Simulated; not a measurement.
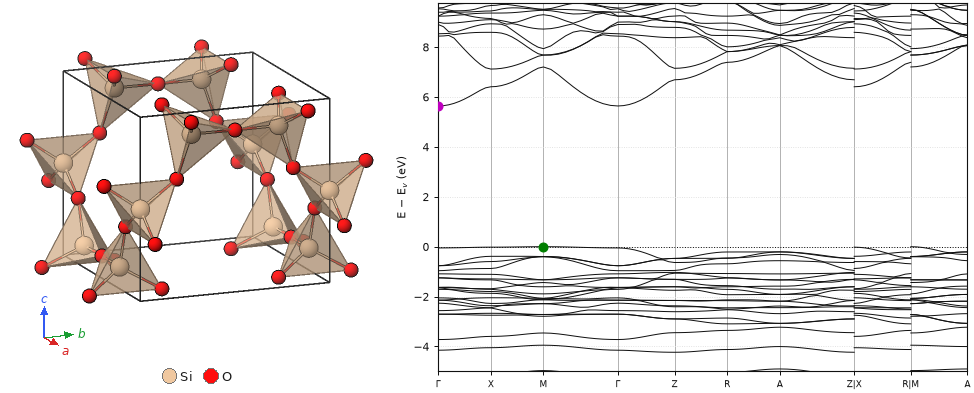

Band structure of SiO₂, space group P-4m2, 15 atoms in the cell, beside the structure. Computed with an electronic-structure code: DFT LDA, scalar-relativistic, plane waves, PAW, no spin polarisation, 4×4×4 k mesh, 420 eV cutoff, Gaussian smearing of 0.02 eV. Energies are counted from the top of the valence band.

An insulator. The gap along this path is 5.64 eV, from the valence-band top at M to the conduction-band bottom at Γ; the smallest direct gap, at Γ, is only slightly larger at 5.69 eV. The top valence level at M is a single band, not degenerate (spin aside). The top valence band spans 0.5 eV and the lowest conduction band 2.4 eV. The direct gaps are 7.60 eV at R, 6.43 eV at X and 5.69 eV at Γ.

Run time: the LDA single point behind this (15 atoms in its input) needed 74 s on 4 threads of Arm Neoverse V2, with a peak memory of 1.5 GiB. The host was shared, and the program was a development build.
